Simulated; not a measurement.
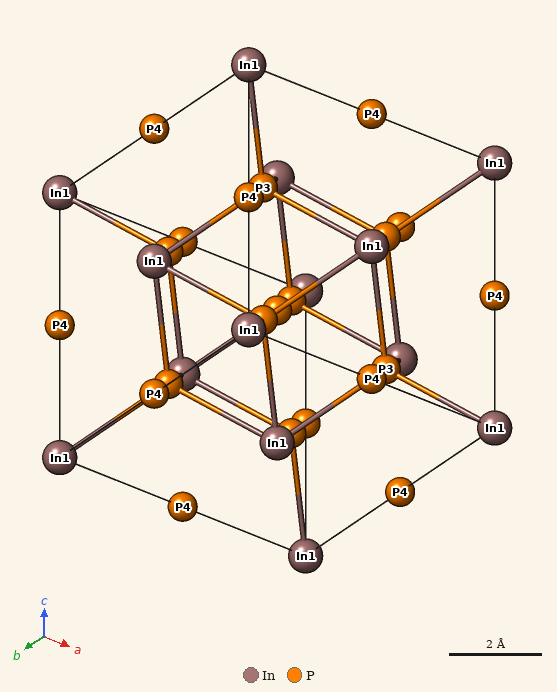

The starting point is a symmetric starting cell of InP₃ (made from another compound by putting P in place of Sb). A ball-and-stick model of the conventional cell (4 times the calculation's cell), seen from a free direction. Lengths and directions refer to the drawn axes.

These are results of DFT PBE, scalar-relativistic, plane waves, PAW, not measurements. Settings: plane-wave cutoff 420 eV; k-point mesh 10 × 10 × 10; occupations gaussian; smearing width 0.1 eV; no spin polarisation.

Now this is done to it. All lengths are scaled by +4.6 % (volume +14.4 %), the atoms keeping their fractional coordinates. No relaxation follows. The starting cell wasn't computed here and needn't be at equilibrium, so the pressure needn't be due to the change alone.

Q: What is the effect?

A: The pressure is −11.7 GPa (not all of it need come from the change, since the unchanged cell can be under pressure at this level too). All forces vanish by symmetry. Among the bonded contacts that change: In–P 2.948 → 3.083 Å. The space group stays Fm-3m (No. 225).

The changed structure in the same view:

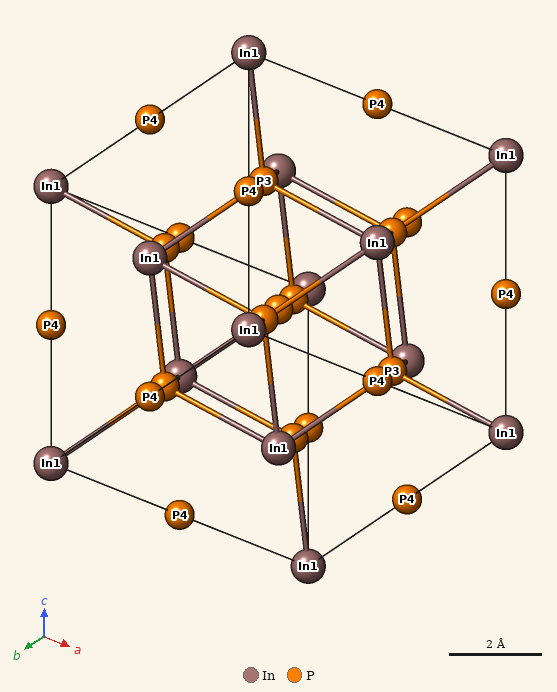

Run time: the PBE single point behind this (4 atoms in its input) took 11 s of wall time on one thread (processor not recorded). The program was a development build.
